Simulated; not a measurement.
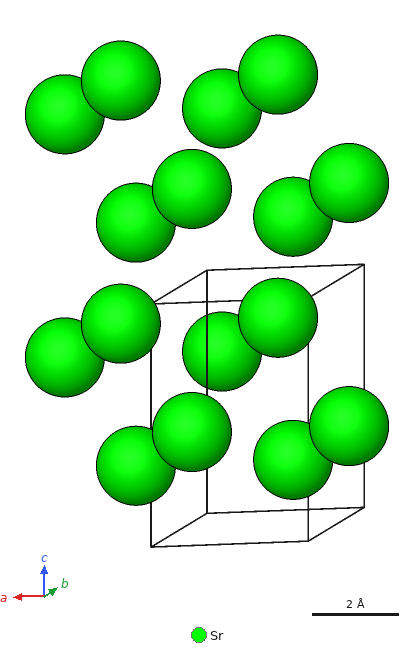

This is a symmetric starting cell of Sr (made from another compound by putting Sr in place of Be). The picture is a spheres-only view of the cell of the calculation, repeated 2 × 2 × 2 with one cell outlined, seen from a free direction.

Level of theory: DFT PBE, scalar-relativistic, plane waves, PAW. (plane-wave cutoff 420 eV; k-point mesh 15 × 15 × 8; occupations gaussian; smearing width 0.1 eV; no spin polarisation)

Now this is done to it. The cell is strained by +1.2 % along c and −4.8 % across it (volume −8.3 %), the atoms keeping their fractional coordinates. No relaxation follows. The starting cell wasn't computed here and needn't be at equilibrium, so the pressure needn't be due to the change alone.

Input
```yaml
crystal:
  lattice:
    - [3.5440197657, 0.0, 0.0]
    - [-1.7720098829, 3.0692111487, 0.0]
    - [0.0, 0.0, 5.8994872532]
  atoms:
    - { symbol: Sr, position: [0.3333333333, 0.6666666667, 0.25] }
    - { symbol: Sr, position: [0.6666666667, 0.3333333333, 0.75] }
basis:
  ecutwfc: 420
kpoints:
  mp_grid: { grid: [15, 15, 8] }
hamiltonian:
  xc: pbe
scf:
  occupations: { method: gaussian, width: 0.1 }
output:
  forces: true
  stress: true
  eigenvalues: true
  populations: true
```

**What is the effect?**

The pressure is 13.7 GPa (not all of it need come from the change, since the unchanged cell can be under pressure at this level too). All forces vanish by symmetry. Some distances before and after: Sr–Sr 3.722 → 3.544 Å, Sr–Sr 3.621 → 3.590 Å. The space group stays P6_3/mmc (No. 194).

Drawn alike, the variant:

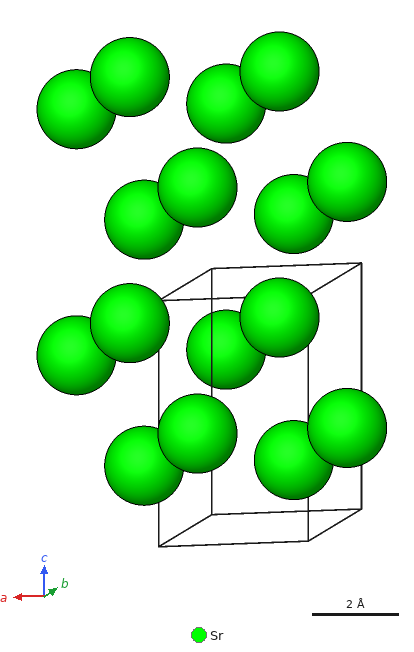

Time and hardware: the PBE single point behind this (2 atoms in its input) needed 6.7 s of wall time on one thread (processor not recorded). The program was a development build.
